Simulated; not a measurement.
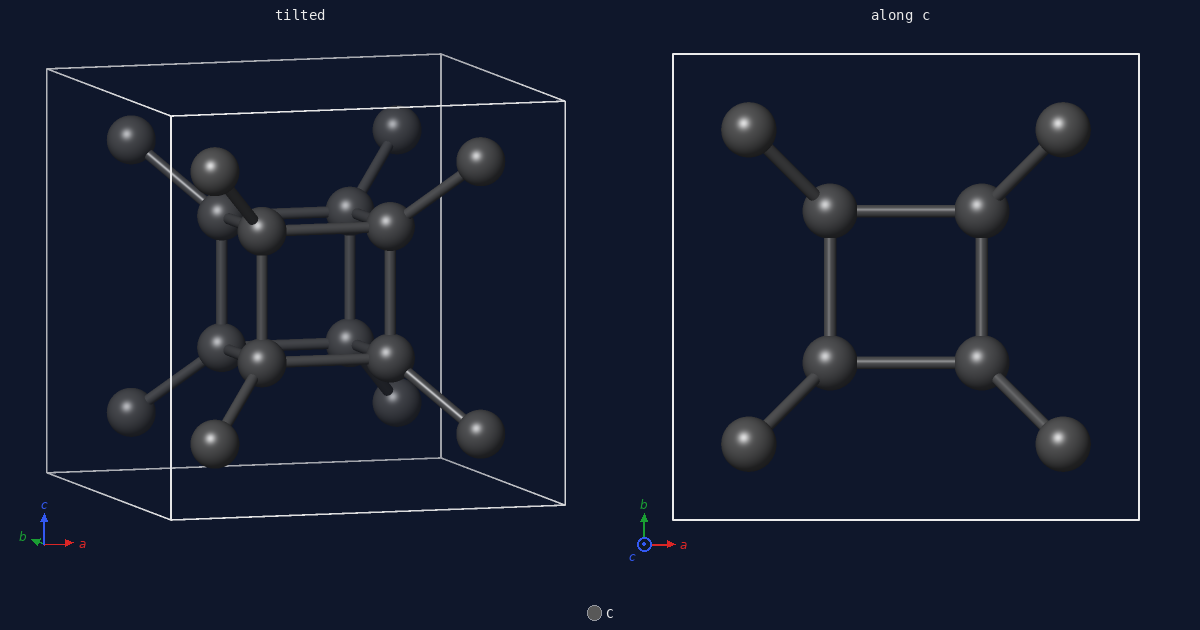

Crystal structure, ball-and-stick style, seen slightly off an axis and along the c axis. Lines trace the edges of the drawn cell (a repeat of the simulation cell).

C, a = 4.75 Å, b = 4.75 Å, c = 4.68 Å, α = 90.00°, β = 90.00°, γ = 90.00°.

Theory: DFT LDA, scalar-relativistic, plane waves, PAW. Numerical settings: a kinetic-energy cutoff of 420 eV, k-points about 0.24 Å⁻¹ apart, Gaussian smearing of 0.05 eV, no spin polarisation.

Question: Is the electronic structure metallic or gapped?

Answer: An insulator at this level, with a gap of 3.01 eV on the k-mesh (the true edges may lie between mesh points, so the gap can be somewhat smaller).

Question: Give the pressure and its sign.

Answer: The computed pressure is 23.3 GPa (compressed: it would expand). The stress isn't hydrostatic: its largest component is 30.5 GPa in size.

Starting structure: a structure listed in the Materials Project. The cell was then strained or its atoms displaced on purpose. It went into a calculation with the program.

At this level of theory the run's own cell isn't at rest (compressed, at 23 GPa), so its distances can differ from those at equilibrium, the more so the softer the solid.

Timing: the LDA single point behind this (8 atoms in its input) took 0.75 s on 2 threads of AMD EPYC 9R45 (Zen 5), with a peak memory of 0.4 GiB. The command was `dft run input.yaml --threads 2 --pin off --max-ram 5120MiB --backend cpu --events-out ev --progress --plain --runs-dir out`. The host was shared, and the program was a development build.
